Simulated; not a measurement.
# WN2 (P-6m2): a single-point run

Aim: a sound single-point run of WN2 (P-6m2). The structure is shown as the input types it.

Computed with an electronic-structure code (DFT PBE, scalar-relativistic, plane waves, PAW, unless a step's input says otherwise).

1 further run of the same task is left out (set aside as unsound or not needed). Runs told in other sessions of the task aren't counted.

### Step 1. The structure to begin with

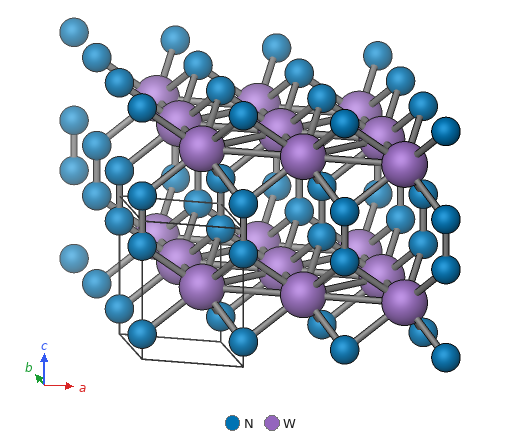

Start, viewed slightly off an axis; nitrogen blue, tungsten purple. 3×3×2 cells are drawn. Atoms on the faces are drawn again on the opposite ones.

As a file:

```
CELL_PARAMETERS angstrom
2.91447 0.00000 0.00000
-1.45724 2.52401 0.00000
0.00000 0.00000 3.90629
ATOMIC_POSITIONS crystal
N 0.00000 0.00000 0.81857
N 0.00000 0.00000 0.18143
W 0.66667 0.33333 0.50000
```

### Step 2. The calculation

Contents of input.yaml:

```yaml
crystal:
  lattice:
    - [2.914474227832, -9.780234389694e-34, -1.222529298712e-34]
    - [-1.457237113916, 2.524008719977, 3.104606868992e-20]
    - [-1.635303988148e-34, 4.795293593667e-20, 3.906291650293]
  atoms:
    - { symbol: "N", position: [-2.466700331567e-17, 9.238910060763e-21, 0.8185723008956] }
    - { symbol: "N", position: [-2.467624222573e-17, -9.238910060763e-21, 0.1814276991044] }
    - { symbol: W, position: [0.6666666666667, 0.3333333333333, 0.5] }
basis:
  ecutwfc: 420
  ecutrho_ratio: 4
kpoints:
  mp_grid: { grid: [10, 10, 6] }
hamiltonian:
  xc: pbe
scf:
  occupations: { method: gaussian, width: 0.05 }
  max_iter: 50
output:
  forces: true
  stress: true
ENCUT: 60
```

Run with:

```console
dft run input.yaml --threads 4 --pin off --max-ram 8192MiB --backend cpu --events-out ev --progress --plain --runs-dir out
```

The log of the run:

```text
Error: YAML parse error: error: line 23 column 1: unknown field `ENCUT`, expected one of crystal, accuracy, basis, kpoints, hamiltonian, magnetization, projection, total_charge, correlation, batch, efield, external_charges, scf, relax, neb, saddle, md, ramp, phonons, dielectric, real_time, elastic, magnetic_configurations, gw, evaluate, workflow, output, checkpoint, execution
  --> <input>:23:1
   |
21 |   forces: true
22 |   stress: true
23 | ENCUT: 60
   | ^ unknown field `ENCUT`, expected one of crystal, accuracy, basis, kpoints, hamiltonian, magnetization, projection, total_charge, correlation, batch, efield, external_charges, scf, relax, neb, saddle, md, ramp, phonons, dielectric, real_time, elastic, magnetic_configurations, gw, evaluate, workflow, output, checkpoint, execution
```

Wall time 0.03 s (4 threads of Arm Neoverse V1, shared host); peak memory 0.022 GiB.

### Step 3. Reading the log

Nothing was computed: the input was turned down at the start. Its message: «line 23 column 1: unknown field `ENCUT`, expected one of crystal, accuracy, basis, kpoints, hamiltonian, magnetization, ...»

Look at the input: ENCUT is 60. The input holds a keyword that this program doesn't have at that place; such names come from other codes or other sections.

Remedy: delete ENCUT.

### Step 4. The mended run

Other changes include crystal.lattice, starting moments or positions, scf.max_iter, output requests.

Contents of input.yaml:

```yaml
crystal:
  lattice:
    - [2.9164103312, 0.0, 0.0]
    - [-1.4582051656, 2.5256854346, 0.0]
    - [0.0, 0.0, 3.9011068697]
  atoms:
    - { symbol: "N", position: [0.0, 0.0, 0.81824904] }
    - { symbol: "N", position: [0.0, 0.0, 0.18175096] }
    - { symbol: W, position: [0.6666666667, 0.3333333333, 0.5] }
basis:
  ecutwfc: 420
  ecutrho_ratio: 4
kpoints:
  mp_grid: { grid: [10, 10, 6] }
hamiltonian:
  xc: pbe
scf:
  occupations: { method: gaussian, width: 0.05 }
output:
  forces: true
  stress: true
  eigenvalues: true
```

Run with:

```console
dft run input.yaml --threads 4 --pin off --max-ram 8192MiB --backend cpu --events-out ev --progress --plain --runs-dir out
```

Excerpt of the output:

```text
[...]
Basis set: ecut = 420 eV, 565 PW (Γ), exchange–correlation on 40×40×54 points (8 copies of the dense FFT grid, shifted against one another)
[...]
k-points: 56 of 600 (time reversal used)
[...]
SCF iter   1: F=—  HF=-11153.612139 eV  |F-HF|=—  |Δ(HF+E_count)|=         —  Δρ=1.05e-2  dr2=1.62e-2  ethr=1.77e-3  ⟨swp⟩=6.0  Hψ=4803  notcnv=0
preconditioner: auto → none  [insulator: Δε(μ)=1.383 eV  Ē_g=11.862 eV  σ=0.050 eV  W_gap=1.00  n_scr=8 (ndim 8)  ℏωp=27.7 eV  f_vac=0.001  D(μ)=0.00/eV (n_scr^D=0)  ε∞_Penn≈6.5]
SCF iter   2: F=—  HF=-11153.612321 eV  |F-HF|=—  |Δ(HF+E_count)|=   1.83e-4  Δρ=5.05e-3  dr2=2.84e-3  ethr=6.73e-5  ⟨swp⟩=1.1  Hψ=1353  notcnv=0
[...]
SCF iter   5: F=-11153.613061 eV  HF=-11153.613061 eV  |F-HF|=2.81e-8  |Δ(HF+E_count)|=   1.44e-6  Δρ=2.36e-5  dr2=4.24e-8  ethr=4.99e-9  ⟨swp⟩=2.0  Hψ=1497  notcnv=0
SCF iter   6: F=-11153.613061 eV  HF=-11153.613061 eV  |F-HF|=5.71e-10  |Δ(HF+E_count)|=   3.43e-8  Δρ=3.51e-6  dr2=1.31e-9  ethr=1.77e-10  ⟨swp⟩=3.0  Hψ=3376  notcnv=0
[...]
SCF converged after 6 iterations
Free energy (F): -11153.613061 eV
[...]
E sigma→0 (E₀):  -11153.613061 eV
Fermi energy:    18.224814 eV
[...]
  P = ⅓ Tr σ = 3.3448 GPa (33.448 kbar)
[...]
```

It took 0.98 s on 4 threads of Arm Neoverse V1, shared host; peak memory 0.32 GiB.

### Step 5. What came out

| quantity | value |
| --- | --- |
| first try | refused |
| cause | a key that the program doesn't have there |
| second try | converged, 6 SCF cycles |
| energy (zero set by the potentials) | -11153.6131 eV |
| pressure | 3.34 GPa |
| gap on the mesh | 1.39 eV |
| largest force | 0.038 eV/Å |

**Reading.** The second try converges in 6 SCF cycles. The largest force in the second run is 0.038 eV/Å, so the atoms are close to their relaxed places. The gap of the reference lacks spin-orbit coupling, though the cell holds W.

The gaps are Kohn-Sham values of a semilocal functional, not quasiparticle or optical gaps. Such gaps usually fall short of the measured ones.
